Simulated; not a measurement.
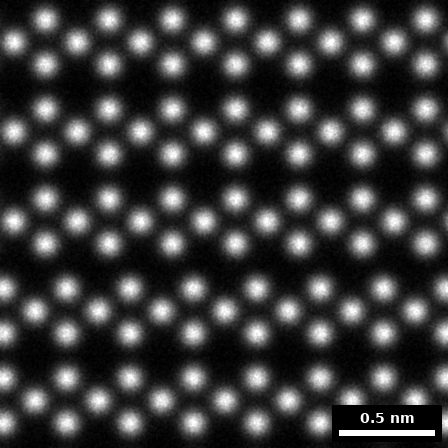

Dark-field STEM-like image of Si (Im-3m, No. 229) along [110]. Simulated incoherent Z contrast: every atom adds Z^1.8 spread by a probe of 0.99 Å full width; channelling and multiple scattering are left out. The probe carries 25 % of its weight in a tail 2.5 times as wide. Shot noise was added.

One planar defect was built into the perfect crystal by geometry alone, without relaxation. Host structure: the geometry relaxed with DFT PBE, scalar-relativistic, plane waves, PAW.

Where does the periodic pattern break, and how?

Answer. A planar fault (a stacking fault) runs horizontally about 14 Å below the top edge. The part above it is shifted along the boundary by 2/3 of the 3.37 Å repeat of the rows (2.2 Å to the right, the same as 1.1 Å to the left); both parts keep the same orientation.

The PBE cell relaxation behind this (6 atoms in its input) took 7.4 s of wall time on one thread (processor not recorded). The program was a development build.
